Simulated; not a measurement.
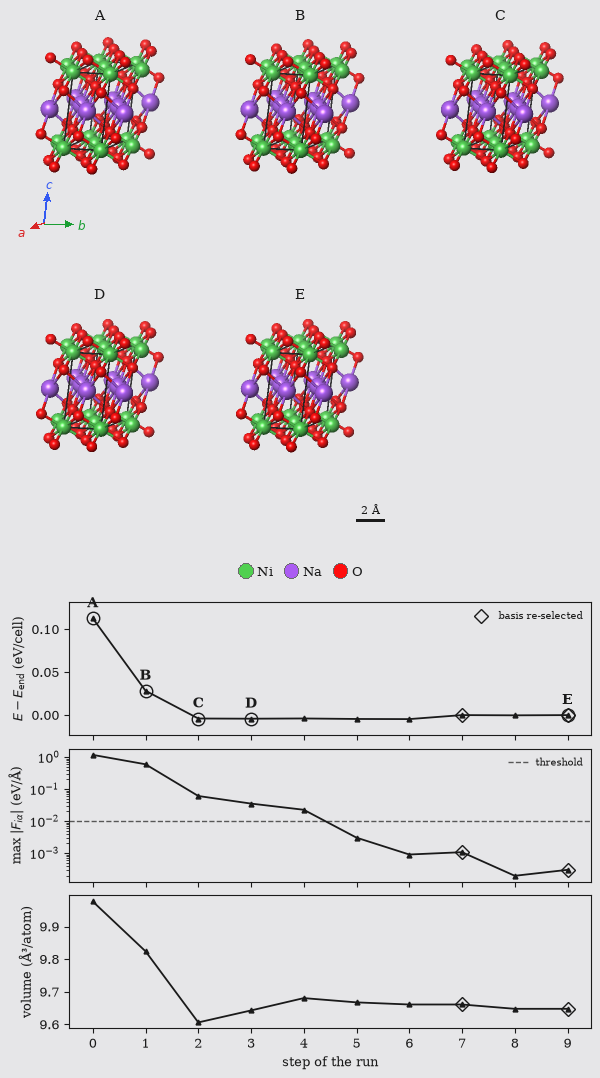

Frames of a relaxation of crystalline NaNiO₂ (set up in C2/m), marked on the history of the run. A ball-and-stick model of the conventional cell (2 times the calculation's cell), seen slightly off an axis. Lengths and directions refer to the drawn axes.

The run lets cell and atoms move.

All numbers below come from an electronic-structure code, Kohn-Sham DFT of a periodic cell, PBEsol with D4, built-in PAW.

Input
```yaml
crystal:
  lattice:
    - [2.665, -1.43, 0.0]
    - [2.665, 1.43, 0.0]
    - [-1.9576592612, 0.0, 5.2359975379]
  atoms:
    - { symbol: Ni, position: [0.0, 0.0, 0.0], spin: 1.0 }
    - { symbol: Na, position: [0.5, 0.5, 0.5] }
    - { symbol: O, position: [0.722, 0.722, 0.205] }
    - { symbol: O, position: [0.278, 0.278, 0.795] }
hamiltonian:
  xc: pbesol
  pseudopotentials: { kind: paw }
  dispersion: d4
magnetization:
  spin_polarized: true
kpoints:
  mp_grid: { grid: [11, 11, 5] }
scf:
  occupations: { method: fermi_dirac, width: 0.05 }
output:
  forces: true
  stress: true
relax:
  f_tol: 0.01
  max_steps: 40
  cell: { stress_tol: 0.05 }
```

Run as
```bash
dft run input.yaml --threads 2 --pin off --max-ram 5632MiB --backend cpu --events-out ev --progress --plain --runs-dir out
```

Question: Describe the path.

Answer: The largest moves relative to the cell, 0.058 Å, are those of O atoms. Na and Ni stay in place. The volume changes by −3.3 %, with a 5.330 → 5.326 Å (−0.1 %), b 2.860 → 2.826 Å (−1.2 %), c 5.590 → 5.483 Å (−1.9 %), β 110.5° → 110.7°. Near-neighbour distances that change, for instance: Ni–O 1.952 → 1.891 Å, Na–Na 2.860 → 2.826 Å, Ni–O 2.168 → 2.144 Å, Na–O 2.291 → 2.306 Å. Among the angles between lasting bonds that change: Ni–O–Na 168.4° → 165.6°, O–Ni–O 94.2° → 96.7°, O–Ni–O 85.8° → 83.3°. The space group stays C2/m (No. 12). The energy falls by 0.113 eV per cell of the calculation in 7 accepted moves (9 points after the start). Largest force component: 1.2 eV/Å at the start, 0.0003 eV/Å at the end. The pressure goes from −8.05 to −0.02 GPa. The SCF was repeated twice at an unchanged geometry on a basis and grid sized afresh for the cell, which shifted the energy by 4.7 meV per cell of the calculation at most. Energy changes below include the shifts from bases selected anew. From step 0 to 1: O atoms move most (0.03 Å), volume −1.5 %, energy −84.4 meV per cell of the calculation. From step 1 to 2: O atoms move most (0.03 Å), volume −2.2 %, energy −32.4 meV per cell of the calculation. From step 2 to 3: volume +0.4 %, energy −0.2 meV per cell of the calculation. From step 3 to 9: energy +4.2 meV per cell of the calculation.

```tsv
step	E − E(0), meV/atom	largest force component, eV/Å	pressure, GPa	volume, Å³/atom	note
0	0.00	1.1724	-8.05	9.977	
1	-21.10	0.5963	-4.69	9.824	
2	-29.19	0.0609	0.78	9.606	
3	-29.25	0.0353	0.01	9.643	
4	-29.18	0.0226	-0.19	9.681	
5	-29.32	0.0030	-0.10	9.668	
6	-29.36	0.0009	0.00	9.661	
7	-28.19	0.0011	-0.18	9.661	same geometry, new basis
8	-28.26	0.0002	-0.01	9.648	
9	-28.20	0.0003	-0.02	9.648	same geometry, new basis
```

Limits of the set-up: only the magnetic order of this start and cell was tried (total moment 1.0 μB per cell).

The PBEsol+D4 cell relaxation behind this (4 atoms in its input) needed 46 s of wall time on 2 threads of Intel Xeon 6975P-C (Granite Rapids), with a peak memory of 0.59 GiB. The host was shared, and the program was a development build.
